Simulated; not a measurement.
System: TiS₂ (space group P-3m1).

Method: all-electron LAPW DFT, no spin polarisation; energies at scaled volumes of the given cell, shape and fractions fixed, counted from the fit's minimum, third-order Birch-Murnaghan fit. All runs: no spin polarisation.

k mesh 9×9×5; occupations Fermi–Dirac; smearing width 0.05 eV; potentials all electron LAPW, scalar relativistic.

Describe the result: the pressure against volume, with one curve for each functional. The cases: r2SCAN; PBEsol.

The fitted equilibrium volumes, smallest first, are PBEsol 18.446, r2SCAN 19.100 Å³/atom. The fitted bulk moduli, smallest first, are r2SCAN 104.0, PBEsol 104.2 GPa. For r2SCAN, the pressure falls from 7.00 GPa at volume 17.99 Å³/atom to −5.56 GPa at 20.29 Å³/atom, and changes sign near 19.10 Å³/atom. For PBEsol, the pressure falls from 2.74 GPa at volume 17.99 Å³/atom to −8.19 GPa at 20.29 Å³/atom, and changes sign near 18.45 Å³/atom.

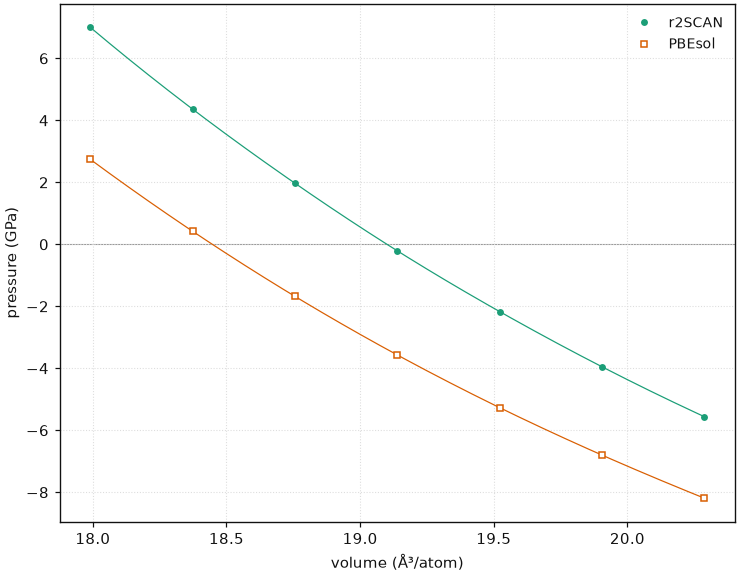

Keep in mind: the atomic fractions, and in a volume scan the shape, are frozen while scaling, which makes layered, chain and framework solids too stiff.

Wall-clock times with 3 atoms in the input: PBEsol equation of state, 85 s; r2SCAN equation of state, 1.8 min. They ran on 2 threads of AMD EPYC 7R43 (Zen 3). This isn't a like-for-like benchmark. The hosts were shared, so the times are rough. The program was a development build.
